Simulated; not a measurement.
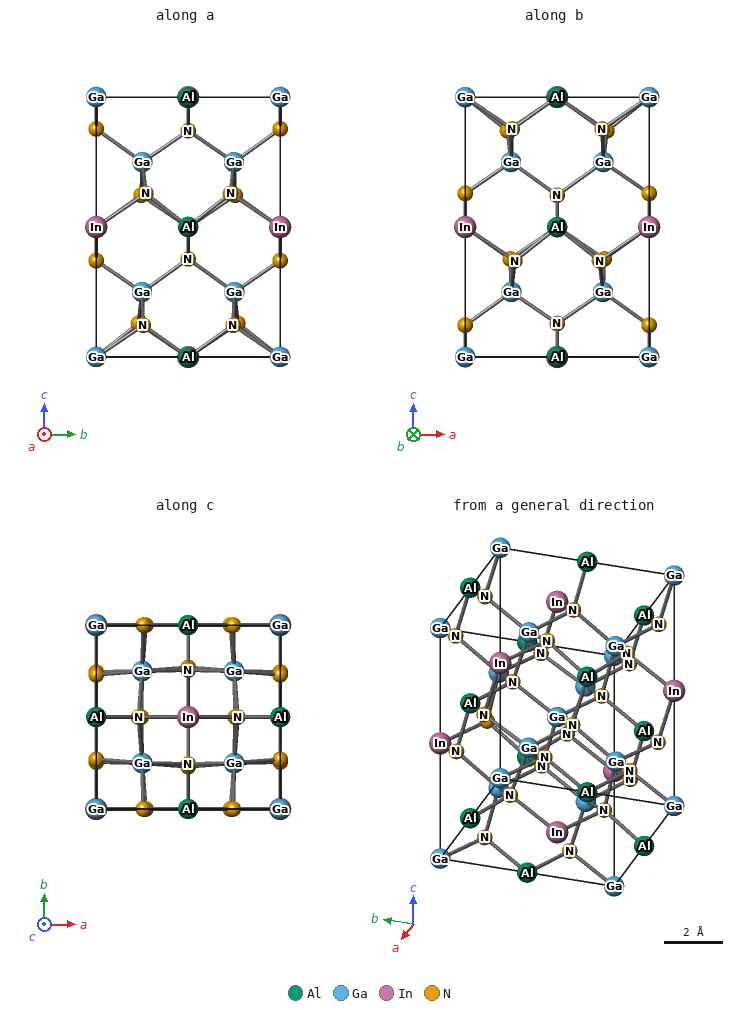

The figure gives a ball-and-stick picture of the atoms, viewed along the a axis, along the b axis, along the c axis and from a general direction. The wireframe shows the conventional unit cell.

Lattice: a = 6.408 Å, b = 6.408 Å, c = 9.056 Å, α = 90.00°, β = 90.00°, γ = 90.00°.

The composition is Al2InGa5N8.

> State the lattice type.

Body-centred tetragonal.

> Which atoms are bonded to Ga?

Four N in a tetrahedral arrangement at about 1.9 Å.

> In how many dimensions do the bonds extend?

The bonds build a three-dimensional framework.

It goes back to a structure listed in the Materials Project, with elements exchanged, so it need not be a known form of the compound. This is the structure after a relaxation with DFT r2SCAN, scalar-relativistic, plane waves, PAW.

The r2SCAN cell relaxation behind this (16 atoms in its input) took 4.8 min (wall time) on 2 threads of Arm Neoverse V1, with a peak memory of 1.2 GiB. The host was shared with other jobs. The program was a development build.
